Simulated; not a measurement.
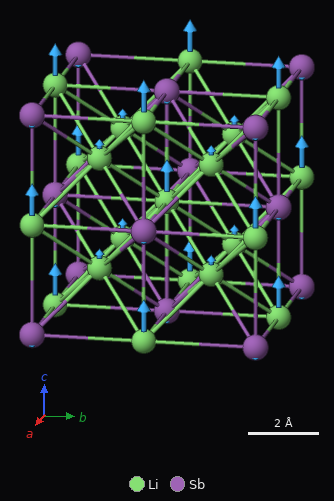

One vibrational mode of solid Li3Sb at the zone centre. The blue arrows give the relative displacements of the atoms. Style: ball-and-stick. Shown: the conventional cell (4 times the calculation's cell), slightly off an axis. Lengths and directions refer to the drawn axes.

Method: DFT PBE, scalar-relativistic, plane waves, PAW.

Input
```yaml
crystal:
  lattice:
    - [0.0, 3.2737736021, 3.2737736021]
    - [3.2737736021, 0.0, 3.2737736021]
    - [3.2737736021, 3.2737736021, 0.0]
  atoms:
    - { symbol: Li, position: [0.5, 0.5, 0.5] }
    - { symbol: Li, position: [0.25, 0.25, 0.25] }
    - { symbol: Li, position: [0.75, 0.75, 0.75] }
    - { symbol: Sb, position: [0.0, 0.0, 0.0] }
basis:
  ecutwfc: 420
kpoints:
  mp_grid: { grid: [8, 8, 8] }
hamiltonian:
  xc: pbe
scf:
  occupations: { method: gaussian, width: 0.05 }
output:
  eigenvalues: true
phonons:
  method: fd
  supercell: [1, 1, 1]
  amplitude: 0.02
  eigenvectors: true
  dielectric: false
```

Launched with:
```bash
dft run input.yaml --threads 2 --pin off --max-ram 5120MiB --backend cpu --events-out ev --progress --plain --runs-dir out
```

Frequencies are those without the non-analytic (LO–TO) term.

### Give the symmetry, activity and frequency of this mode.

This is the T₁u mode (triply degenerate; one member of the set is drawn) at 4.99 THz, the lowest optical level, infrared-active by symmetry. The Li (4b) and Li (8c) sublattices move against the Sb sublattice, along c; the kinetic energy is shared as Li 89 %, Sb 11 %.

Cost: the PBE phonon run behind this took 5.7 s on 2 threads of Intel Xeon 6975P-C (Granite Rapids), with a peak memory of 0.54 GiB. The host was shared, and the program was a development build.
